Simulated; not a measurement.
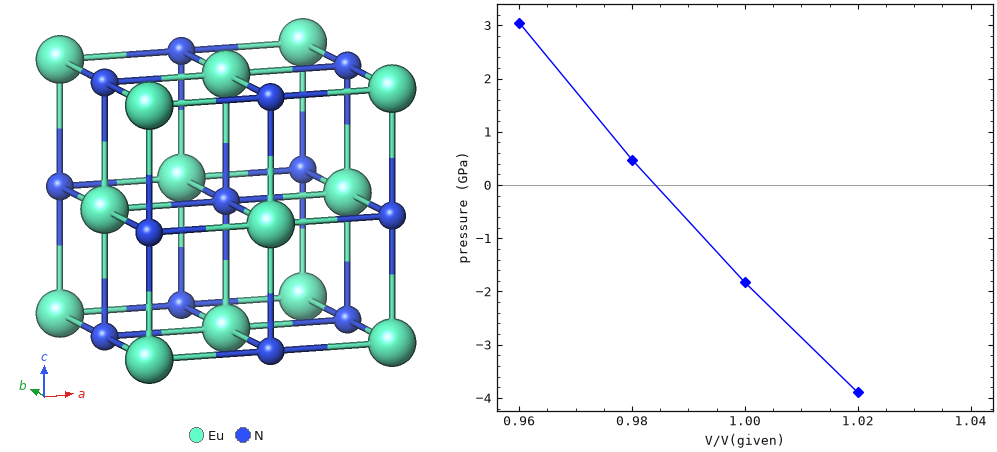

The picture above shows the pressure against V/V(given) for EuN, space group Fm-3m (No. 225). The conventional cell is drawn beside the plot.

Cell as given: a = 3.585 Å, b = 3.585 Å, c = 3.585 Å, α = 60.00°, β = 60.00°, γ = 60.00°; 2 atoms.

Method: periodic Kohn-Sham DFT of a crystal at fixed atoms, scaled to the stated factor times the given cell; pressure positive in compression. Level: PBE, collinear spin. The state reached is ferromagnetic.

method frozen-core PAW; relativity scalar; k mesh 11×11×11; occupations Fermi–Dirac; smearing width 0.08 eV; wave cutoff 420 eV; PAW set soft_2.

V(given) is 16.28 Å³/atom.

The point at V/V(given) 1.04 is left out of the plot. What does the calculation give there?

| V/V(given) | pressure (GPa) |
| --- | --- |
| 1.04 | −5.740 |

Limits of the calculation: no spin-orbit coupling on heavy atoms; open f shell, the state may not be the lowest.

Timing: 5 timed runs behind this (inputs of 2 atoms) took 7 to 17 s of wall time each (median 8 s), on one thread (processor not recorded). The program was a development build.
